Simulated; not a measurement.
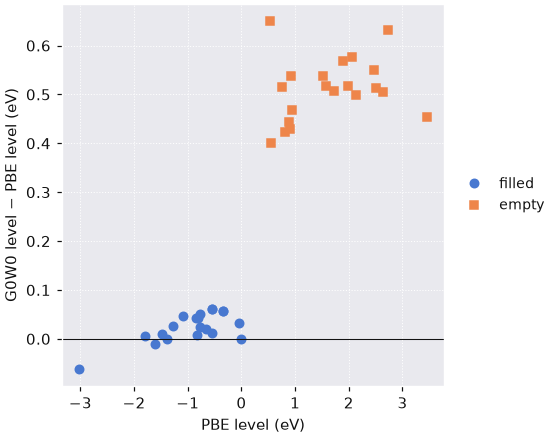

Change of each level from PBE to G0W0 against its PBE energy, both sets counted from their own valence top.

System: SrGaGeH, space group P3m1 (No. 156), 4 atoms in the cell, relaxed with r2SCAN; a = 4.215 Å, c = 4.982 Å (hexagonal axes). Starting point: PBE, built-in PAW set, no spin polarisation, no spin-orbit coupling, 6×6×4 k mesh, 420 eV cutoff, fixed occupations. Many-body step: G0W0 with empty bands 228, screening cutoff 120 eV and frequency treatment contour deformation.

Q: What does G0W0 do to the gap?

A: Over the k points that were corrected, the smallest gap goes from 0.54 eV in PBE (direct at A) to 0.95 eV in G0W0 (A to M), a change of +0.41 eV (+76 %).

Q: What are the quasiparticle weights at the band edges?

A: The quasiparticle weight (renormalisation factor) lies between 0.72 and 0.76 for the top filled and first empty levels.

Q: Is the correction a rigid shift of the empty levels?

A: Counted from the valence top, the lowest empty level moves by +0.65 eV at A, +0.52 eV at Γ and +0.40 eV at M; over the 10 points that were corrected the shifts run from +0.40 to +0.65 eV: a spread of 0.25 eV on a mean of 0.49 eV, so one scissor shift doesn't describe this level. Only two empty levels a point were corrected, so a higher one could drop under them.

| k point | PBE direct gap (eV) | G0W0 direct gap (eV) |
| --- | --- | --- |
| A | 0.54 | 1.19 |
| Γ | 1.31 | 1.76 |
| M | 1.33 | 1.68 |

The filled d shell of Ga makes such GW gaps lie low. The GW screening of so narrow a gap isn't settled on this k mesh. Spin-orbit coupling is left out, which matters for Ge. The k mesh is thin for GW. The cell comes from a database of computed structures, and whether it is the stable form of this composition wasn't checked. Bands, cutoffs and mesh are finite, so these values aren't at the basis limit.

The run behind this (4 atoms in its input) took 9.8 min on 2 threads of Arm Neoverse V1, with a peak memory of 0.75 GiB. The command was `dft run input.yaml --threads 2 --pin off --max-ram 2211MiB --backend cpu --events-out ev --progress --plain --runs-dir out`. The host was shared, so the time is rough. The program was a development build.
